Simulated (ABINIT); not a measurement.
**Geometry relaxation, with input and output: SnTe (part 2 of 2)**

Continued. System: SnTe (Fm-3m, 2 atoms in the cell). Method: Kohn-Sham DFT of a periodic cell, LDA, PseudoDojo NC SR LDA v0.4.1 standard, no spin polarisation (ABINIT 10.8.3); cutoff 1088.46 eV, 5×5×5 k-mesh, fermi-dirac of 0.05 eV. The structure derives from an entry of the Crystallography Open Database.

**The program's output, continued**
```
--- !BeginCycle
iteration_state: {dtset: 1, itime: 3, icycle: 1, }
solver: {iscf: 7, nstep: 80, nline: 4, wfoptalg: 0, }
tolerances: {tolvrs: 1.00E-12, }
...

     iter   Etot(hartree)      deltaE(h)  residm     vres2
 ETOT  1  -183.21246766556    -1.832E+02 8.624E-05 2.896E+02
 ETOT  2  -183.23018503164    -1.772E-02 7.331E-07 2.076E+01
 ETOT  3  -183.23148574374    -1.301E-03 3.505E-05 1.351E+00
 ETOT  4  -183.23155112311    -6.538E-05 2.991E-06 1.843E-02
 ETOT  5  -183.23155178876    -6.656E-07 5.653E-07 1.229E-03
 ETOT  6  -183.23155188625    -9.749E-08 9.767E-08 2.143E-05
 ETOT  7  -183.23155188737    -1.120E-09 2.557E-08 2.360E-07
 ETOT  8  -183.23155188740    -2.618E-11 4.045E-09 5.007E-09
 ETOT  9  -183.23155188741    -1.305E-11 1.020E-09 1.288E-11
 ETOT 10  -183.23155188738     2.504E-11 1.651E-10 4.750E-14

 At SCF step   10       vres2   =  4.75E-14 < tolvrs=  1.00E-12 =>converged.

 Cartesian components of stress tensor (hartree/bohr^3)
  sigma(1 1)= -2.09010829E-06  sigma(3 2)=  0.00000000E+00
  sigma(2 2)= -2.09010829E-06  sigma(3 1)=  0.00000000E+00
  sigma(3 3)= -2.09010829E-06  sigma(2 1)=  0.00000000E+00

--- !ResultsGS
iteration_state: {dtset: 1, itime: 3, icycle: 1, }
comment   : Summary of ground state results
lattice_vectors:
- [  0.0000000,   5.8865289,   5.8865289, ]
- [  5.8865289,   0.0000000,   5.8865289, ]
- [  5.8865289,   5.8865289,   0.0000000, ]
lattice_lengths: [   8.32481,    8.32481,    8.32481, ]
lattice_angles: [ 60.000,  60.000,  60.000, ] # degrees, (23, 13, 12)
lattice_volume:   4.0795085E+02
convergence: {deltae:  2.504E-11, res2:  4.750E-14, residm:  1.651E-10, diffor: null, }
etotal    :  -1.83231552E+02
entropy   :   0.00000000E+00
fermie    :   2.08049202E-01
cartesian_stress_tensor: # hartree/bohr^3
- [ -2.09010829E-06,   0.00000000E+00,   0.00000000E+00, ]
- [  0.00000000E+00,  -2.09010829E-06,   0.00000000E+00, ]
- [  0.00000000E+00,   0.00000000E+00,  -2.09010829E-06, ]
pressure_GPa:   6.1493E-02
xred      :
- [  5.0000E-01,   5.0000E-01,   5.0000E-01, Te]
- [  0.0000E+00,   0.0000E+00,   0.0000E+00, Sn]
cartesian_forces: # hartree/bohr
- [ -0.00000000E+00,  -0.00000000E+00,  -0.00000000E+00, ]
- [ -0.00000000E+00,  -0.00000000E+00,  -0.00000000E+00, ]
force_length_stats: {min:   0.00000000E+00, max:   0.00000000E+00, mean:   0.00000000E+00, }
...

 Integrated electronic density in atomic spheres:
 ------------------------------------------------
 Atom  Sphere_radius  Integrated_density
    1        2.00000         11.95819923
    2        2.00000         10.54329359

---OUTPUT-----------------------------------------------------------------------

 Cartesian coordinates (xcart) [bohr]
  5.88652891874112E+00  5.88652891874112E+00  5.88652891874112E+00
  0.00000000000000E+00  0.00000000000000E+00  0.00000000000000E+00
 Reduced coordinates (xred)
  5.00000000000000E-01  5.00000000000000E-01  5.00000000000000E-01
  0.00000000000000E+00  0.00000000000000E+00  0.00000000000000E+00
 Cartesian forces (fcart) [Ha/bohr]; max,rms= 0.00000E+00 0.00000E+00 (free atoms)
 -0.00000000000000E+00 -0.00000000000000E+00 -0.00000000000000E+00
 -0.00000000000000E+00 -0.00000000000000E+00 -0.00000000000000E+00
 Gradient of E wrt nuclear positions in reduced coordinates (gred)
  0.00000000000000E+00  0.00000000000000E+00  0.00000000000000E+00
  0.00000000000000E+00  0.00000000000000E+00  0.00000000000000E+00
 Scale of Primitive Cell (acell) [bohr]
  8.32480903218512E+00  8.32480903218512E+00  8.32480903218512E+00
 Real space primitive translations (rprimd) [bohr]
  0.00000000000000E+00  5.88652891874112E+00  5.88652891874112E+00
  5.88652891874112E+00  0.00000000000000E+00  5.88652891874112E+00
  5.88652891874112E+00  5.88652891874112E+00  0.00000000000000E+00
 Unitary Cell Volume (ucvol) [Bohr^3]=  4.07950849118147E+02
 Angles (23,13,12)= [degrees]
  6.00000000000000E+01  6.00000000000000E+01  6.00000000000000E+01
 Lengths [Bohr]
  8.32480903218512E+00  8.32480903218512E+00  8.32480903218512E+00
 Stress tensor in cartesian coordinates (strten) [Ha/bohr^3]
 -2.09010829001557E-06  0.00000000000000E+00  0.00000000000000E+00
  0.00000000000000E+00 -2.09010829001210E-06  0.00000000000000E+00
  0.00000000000000E+00  0.00000000000000E+00 -2.09010829001210E-06
 Total energy (etotal) [Ha]= -1.83231551887384E+02

 Difference of energy with previous step (new-old):
           Absolute (Ha)=-2.70442E-04
           Relative     =-1.47596E-06

--- Iteration: ( 4/50) Internal Cycle: (1/1)
--------------------------------------------------------------------------------

---SELF-CONSISTENT-FIELD CONVERGENCE--------------------------------------------

--- !BeginCycle
iteration_state: {dtset: 1, itime: 4, icycle: 1, }
solver: {iscf: 7, nstep: 80, nline: 4, wfoptalg: 0, }
tolerances: {tolvrs: 1.00E-12, }
...

     iter   Etot(hartree)      deltaE(h)  residm     vres2
 ETOT  1  -183.23151523010    -1.832E+02 5.137E-09 5.607E-01
 ETOT  2  -183.23154995146    -3.472E-05 2.418E-09 3.657E-02
 ETOT  3  -183.23155229957    -2.348E-06 6.111E-08 2.420E-03
 ETOT  4  -183.23155241572    -1.162E-07 5.275E-09 3.592E-05
 ETOT  5  -183.23155241720    -1.483E-09 9.890E-10 3.002E-06
 ETOT  6  -183.23155241745    -2.472E-10 1.710E-10 3.880E-08
 ETOT  7  -183.23155241746    -1.162E-11 4.579E-11 5.387E-10
 ETOT  8  -183.23155241745     4.121E-12 7.211E-12 1.091E-11
 ETOT  9  -183.23155241745     5.969E-13 2.091E-12 5.032E-14

 At SCF step    9       vres2   =  5.03E-14 < tolvrs=  1.00E-12 =>converged.

 Cartesian components of stress tensor (hartree/bohr^3)
  sigma(1 1)=  6.99358264E-08  sigma(3 2)=  0.00000000E+00
  sigma(2 2)=  6.99358264E-08  sigma(3 1)=  0.00000000E+00
  sigma(3 3)=  6.99358264E-08  sigma(2 1)=  0.00000000E+00

--- !ResultsGS
iteration_state: {dtset: 1, itime: 4, icycle: 1, }
comment   : Summary of ground state results
lattice_vectors:
- [  0.0000000,   5.8890576,   5.8890576, ]
- [  5.8890576,   0.0000000,   5.8890576, ]
- [  5.8890576,   5.8890576,   0.0000000, ]
lattice_lengths: [   8.32839,    8.32839,    8.32839, ]
lattice_angles: [ 60.000,  60.000,  60.000, ] # degrees, (23, 13, 12)
lattice_volume:   4.0847681E+02
convergence: {deltae:  5.969E-13, res2:  5.032E-14, residm:  2.091E-12, diffor: null, }
etotal    :  -1.83231552E+02
entropy   :   0.00000000E+00
fermie    :   2.07498146E-01
cartesian_stress_tensor: # hartree/bohr^3
- [  6.99358264E-08,   0.00000000E+00,   0.00000000E+00, ]
- [  0.00000000E+00,   6.99358264E-08,   0.00000000E+00, ]
- [  0.00000000E+00,   0.00000000E+00,   6.99358264E-08, ]
pressure_GPa:  -2.0576E-03
xred      :
- [  5.0000E-01,   5.0000E-01,   5.0000E-01, Te]
- [  0.0000E+00,   0.0000E+00,   0.0000E+00, Sn]
cartesian_forces: # hartree/bohr
- [ -0.00000000E+00,  -0.00000000E+00,  -0.00000000E+00, ]
- [ -0.00000000E+00,  -0.00000000E+00,  -0.00000000E+00, ]
force_length_stats: {min:   0.00000000E+00, max:   0.00000000E+00, mean:   0.00000000E+00, }
...

 Integrated electronic density in atomic spheres:
 ------------------------------------------------
 Atom  Sphere_radius  Integrated_density
    1        2.00000         11.96127871
    2        2.00000         10.54559528

---OUTPUT-----------------------------------------------------------------------

 Cartesian coordinates (xcart) [bohr]
  5.88905762440709E+00  5.88905762440709E+00  5.88905762440709E+00
  0.00000000000000E+00  0.00000000000000E+00  0.00000000000000E+00
 Reduced coordinates (xred)
  5.00000000000000E-01  5.00000000000000E-01  5.00000000000000E-01
  0.00000000000000E+00  0.00000000000000E+00  0.00000000000000E+00
 Cartesian forces (fcart) [Ha/bohr]; max,rms= 0.00000E+00 0.00000E+00 (free atoms)
 -0.00000000000000E+00 -0.00000000000000E+00 -0.00000000000000E+00
 -0.00000000000000E+00 -0.00000000000000E+00 -0.00000000000000E+00
 Gradient of E wrt nuclear positions in reduced coordinates (gred)
  0.00000000000000E+00  0.00000000000000E+00  0.00000000000000E+00
  0.00000000000000E+00  0.00000000000000E+00  0.00000000000000E+00
 Scale of Primitive Cell (acell) [bohr]
  8.32838516203318E+00  8.32838516203318E+00  8.32838516203318E+00
 Real space primitive translations (rprimd) [bohr]
  0.00000000000000E+00  5.88905762440709E+00  5.88905762440709E+00
  5.88905762440709E+00  0.00000000000000E+00  5.88905762440709E+00
  5.88905762440709E+00  5.88905762440709E+00  0.00000000000000E+00
 Unitary Cell Volume (ucvol) [Bohr^3]=  4.08476811452941E+02
 Angles (23,13,12)= [degrees]
  6.00000000000000E+01  6.00000000000000E+01  6.00000000000000E+01
 Lengths [Bohr]
  8.32838516203318E+00  8.32838516203318E+00  8.32838516203318E+00
 Stress tensor in cartesian coordinates (strten) [Ha/bohr^3]
  6.99358263852451E-08  0.00000000000000E+00  0.00000000000000E+00
  0.00000000000000E+00  6.99358263852451E-08  0.00000000000000E+00
  0.00000000000000E+00  0.00000000000000E+00  6.99358263956534E-08
 Total energy (etotal) [Ha]= -1.83231552417454E+02

 Difference of energy with previous step (new-old):
           Absolute (Ha)=-5.30070E-07
           Relative     =-2.89290E-09

 At Broyd/MD step   4, gradients are converged :
  max grad (force/stress) = 6.9936E-06 < tolmxf= 2.0000E-05 ha/bohr (free atoms)

================================================================================

 ----iterations are completed or convergence reached----

 Mean square residual over all n,k,spin=   11.007E-15; max=  20.906E-13
 reduced coordinates (array xred) for    2 atoms
       0.500000000000      0.500000000000      0.500000000000
       0.000000000000      0.000000000000      0.000000000000
 rms dE/dt=  0.0000E+00; max dE/dt=  0.0000E+00; dE/dt below (all hartree)
    1       0.000000000000      0.000000000000      0.000000000000
    2       0.000000000000      0.000000000000      0.000000000000

 cartesian coordinates (angstrom) at end:
    1      3.11635508641662     3.11635508641662     3.11635508641662
    2      0.00000000000000     0.00000000000000     0.00000000000000

 cartesian forces (hartree/bohr) at end:
    1     -0.00000000000000    -0.00000000000000    -0.00000000000000
    2     -0.00000000000000    -0.00000000000000    -0.00000000000000
 frms,max,avg= 0.0000000E+00 0.0000000E+00   0.000E+00  0.000E+00  0.000E+00 h/b

 cartesian forces (eV/Angstrom) at end:
    1     -0.00000000000000    -0.00000000000000    -0.00000000000000
    2     -0.00000000000000    -0.00000000000000    -0.00000000000000
 frms,max,avg= 0.0000000E+00 0.0000000E+00   0.000E+00  0.000E+00  0.000E+00 e/A
 length scales=  8.328385162033  8.328385162033  8.328385162033 bohr
              =  4.407191628381  4.407191628381  4.407191628381 angstroms
 Fermi (or HOMO) energy (hartree) =   0.20750   Average Vxc (hartree)=  -0.38180
 Eigenvalues (hartree) for nkpt=  10  k points:
 kpt#   1, nband= 19, wtk=  0.00800, kpt=  0.0000  0.0000  0.0000 (reduced coord)
  -1.15731   -1.15731   -1.15709   -1.15709   -1.15709   -0.59652   -0.59652   -0.59615
  -0.59615   -0.59615   -0.27672    0.03083    0.12366    0.12366    0.12366    0.32917
   0.32917    0.32917    0.38048
      occupation numbers for kpt#   1
   2.00000    2.00000    2.00000    2.00000    2.00000    2.00000    2.00000    2.00000
   2.00000    2.00000    2.00000    2.00000    2.00000    2.00000    2.00000    0.00000
   0.00000    0.00000    0.00000
 prteigrs : prtvol=0 or 1, do not print more k-points.

--- !EnergyTerms
iteration_state     : {dtset: 1, itime: 4, icycle: 1, }
comment             : Components of total free energy in Hartree
kinetic             :  1.03588255382687E+02
hartree             :  4.36540945222732E+01
xc                  : -4.59701867151618E+01
Ewald energy        : -1.08699818936179E+02
psp_core            :  5.04087148412419E+00
local_psp           : -1.29757121568768E+02
non_local_psp       : -5.10876444610686E+01
internal            : -1.83231550292093E+02
'-kT*entropy'       : -2.12536103126385E-06
total_energy        : -1.83231552417454E+02
total_energy_eV     : -4.98598454528206E+03
band_energy         : -1.75382009129322E+01
...

 Cartesian components of stress tensor (hartree/bohr^3)
  sigma(1 1)=  6.99358264E-08  sigma(3 2)=  0.00000000E+00
  sigma(2 2)=  6.99358264E-08  sigma(3 1)=  0.00000000E+00
  sigma(3 3)=  6.99358264E-08  sigma(2 1)=  0.00000000E+00

-Cartesian components of stress tensor (GPa)         [Pressure= -2.0576E-03 GPa]
- sigma(1 1)=  2.05758305E-03  sigma(3 2)=  0.00000000E+00
- sigma(2 2)=  2.05758305E-03  sigma(3 1)=  0.00000000E+00
- sigma(3 3)=  2.05758305E-03  sigma(2 1)=  0.00000000E+00

== END DATASET(S) ==============================================================
================================================================================

 -outvars: echo values of variables after computation  --------
            acell      8.3283851620E+00  8.3283851620E+00  8.3283851620E+00 Bohr
           etotal     -1.8323155242E+02
            fcart     -0.0000000000E+00 -0.0000000000E+00 -0.0000000000E+00
                      -0.0000000000E+00 -0.0000000000E+00 -0.0000000000E+00
            rprim      0.0000000000E+00  7.0710678119E-01  7.0710678119E-01
                       7.0710678119E-01  0.0000000000E+00  7.0710678119E-01
                       7.0710678119E-01  7.0710678119E-01  0.0000000000E+00
           strten      6.9935826385E-08  6.9935826385E-08  6.9935826396E-08
                       0.0000000000E+00  0.0000000000E+00  0.0000000000E+00
           xangst      3.1163550864E+00  3.1163550864E+00  3.1163550864E+00
                       0.0000000000E+00  0.0000000000E+00  0.0000000000E+00
             xred      5.0000000000E-01  5.0000000000E-01  5.0000000000E-01
                       0.0000000000E+00  0.0000000000E+00  0.0000000000E+00
 Calculation completed.
```

**Trajectory as extended XYZ (Å, eV, eV/Å), 4 frames, from step=0 to step=3**
```
2
Lattice="0.0000 3.1509 3.1509 3.1509 0.0000 3.1509 3.1509 3.1509 0.0000" Properties=species:S:1:pos:R:3:forces:R:3 step=0 energy=-4985.97459
Te    3.1509    3.1509    3.1509    0.0000   0.0000   0.0000
Sn    0.0000    0.0000    0.0000    0.0000   0.0000   0.0000
2
Lattice="0.0000 3.1460 3.1460 3.1460 0.0000 3.1460 3.1460 3.1460 0.0000" Properties=species:S:1:pos:R:3:forces:R:3 step=1 energy=-4985.97717
Te    3.1460    3.1460    3.1460    0.0000   0.0000   0.0000
Sn    0.0000    0.0000    0.0000    0.0000   0.0000   0.0000
2
Lattice="0.0000 3.1150 3.1150 3.1150 0.0000 3.1150 3.1150 3.1150 0.0000" Properties=species:S:1:pos:R:3:forces:R:3 step=2 energy=-4985.98453
Te    3.1150    3.1150    3.1150    0.0000   0.0000   0.0000
Sn    0.0000    0.0000    0.0000    0.0000   0.0000   0.0000
2
Lattice="0.0000 3.1164 3.1164 3.1164 0.0000 3.1164 3.1164 3.1164 0.0000" Properties=species:S:1:pos:R:3:forces:R:3 step=3 energy=-4985.98455
Te    3.1164    3.1164    3.1164    0.0000   0.0000   0.0000
Sn    0.0000    0.0000    0.0000    0.0000   0.0000   0.0000
```

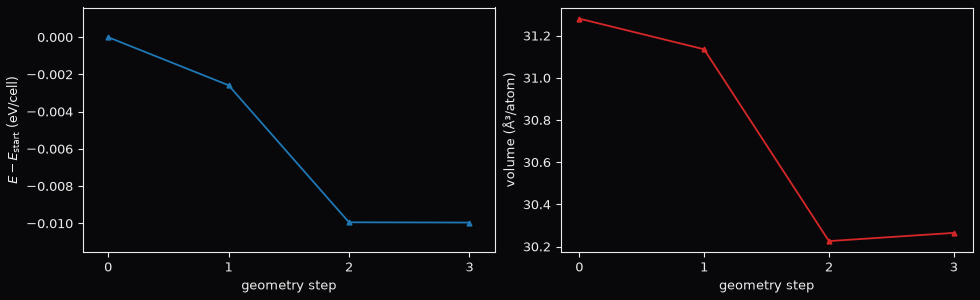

*Progress of the relaxation, step by step (steps are counted from 0).*

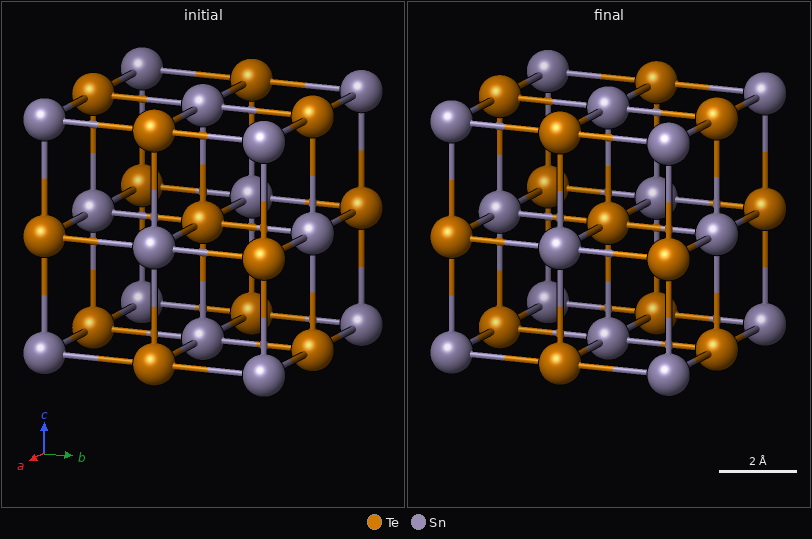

*Before (left) and after (right) the relaxation, at one scale (ball-and-stick view of the cell 4 times as large as that of the calculation, set on its symmetry axes, seen slightly off an axis).*

After 3 geometry steps the energy has fallen by 10.0 meV per cell of the calculation. All forces vanish by symmetry, so only the cell relaxes. No atom moves by more than 0.005 Å relative to the cell. The volume changes by −3.2 %, with a = b = c 6.302 → 6.233 Å (−1.1 %). Among the contacts that change: Te1–Sn2 3.151 → 3.116 Å. The space group stays Fm-3m (No. 225). (Atoms are counted from 1 in the order of the input.)

This output came from the following input.

**The input**
```
pp_dirpath "./"
pseudos "Te.upf, Sn.upf"

acell 4.455974803 4.455974803 4.455974803 Angstrom
rprim
     0.0000000000     0.7071067812     0.7071067812
     0.7071067812     0.0000000000     0.7071067812
     0.7071067812     0.7071067812     0.0000000000
ntypat 2
znucl 52 50
natom 2
typat 1 2
chkprim 0
chksymtnons 0
tolsym 1.0e-6
xred
            1/2            1/2            1/2
            0.0            0.0            0.0

ecut 40.0
ecutsm 0.5

kptopt 1
ngkpt 5 5 5
nshiftk 1
shiftk 0.0 0.0 0.0

ixc 7

nband 19
occopt 3
tsmear 0.00183747

nstep 80
tolvrs 1.0e-12

iomode 3
prteig 0
prtebands 0
prtwf 0
prtden 0

ionmov 2
optcell 2
ntime 50
tolmxf 2.0e-5
dilatmx 1.08
```

Command:
```bash
mpirun --bind-to none -np 4 abinit run.abi > log 2>&1
```

**Key numbers**

| quantity | value |
| --- | --- |
| outcome | converged |
| space group (tolerance 0.01 Å) | Fm-3m (225) |
| electrons treated | 30 |
| free energy | −4985.9845 eV |
| Fermi energy | 5.646 eV |
| gap on the k-point mesh | 0.87 eV |
| pressure | 0.00 GPa |
| final volume | 60.53 Å³ |
| largest force (length of the vector) at the end | under 0.001 eV/Å |
| final cell | a = 4.407 Å, b = 4.407 Å, c = 4.407 Å, α = 60.00°, β = 60.00°, γ = 60.00° |
| hardware | 4 threads of Arm Neoverse V2, 24 GiB of memory available, shared host |
